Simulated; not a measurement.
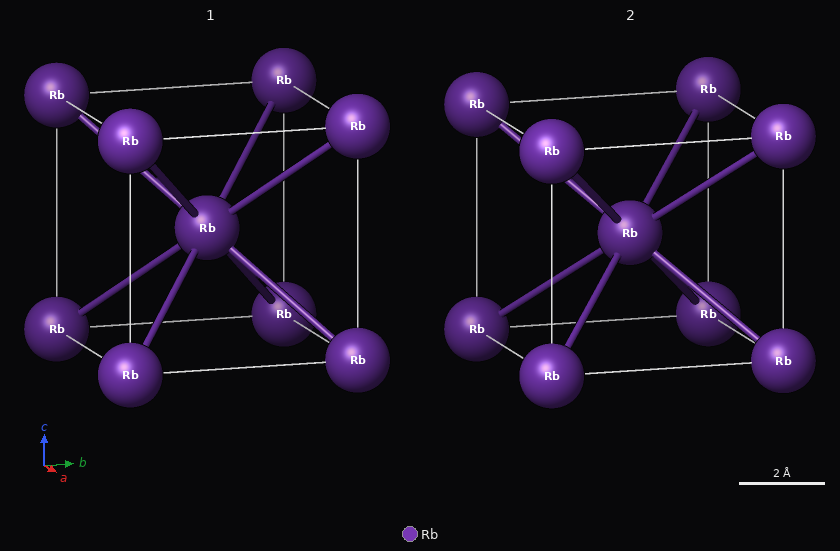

Two geometries of a crystal of Rb (set up in Im-3m): one is the relaxed structure, the other was perturbed away from it. A ball-and-stick model of the cell of the calculation, seen slightly off an axis.

The calculation used DFT PBE, scalar-relativistic, plane waves, PAW. Set-up: plane-wave cutoff 420 eV; k-point mesh 10 × 10 × 10; occupations gaussian; smearing width 0.1 eV; no spin polarisation.

### Which one is perturbed?

Structure 2 is the perturbed one. Uniaxial strain along c, −4.0 %, is applied. The a and b axes and the atoms are relaxed. Cell: a = b 5.671 → 5.780 Å (+1.9 %), c 5.671 → 5.444 Å (−4.0 %). Volume −0.3 %. The atoms keep their places relative to the cell (all moves are under 0.005 Å). The space group (tolerance 0.01 Å) goes from Im-3m (No. 229) to I4/mmm (No. 139). The energy changes by less than 1 meV per atom.

Wall-clock times with 2 atoms in the input, where recorded: PBE single point, 9.1 s; PBE cell relaxation, 66 s. They ran on one thread of Arm Neoverse V1. The times give a sense of scale, and aren't a controlled comparison. The hosts were shared, and the program was a development build.
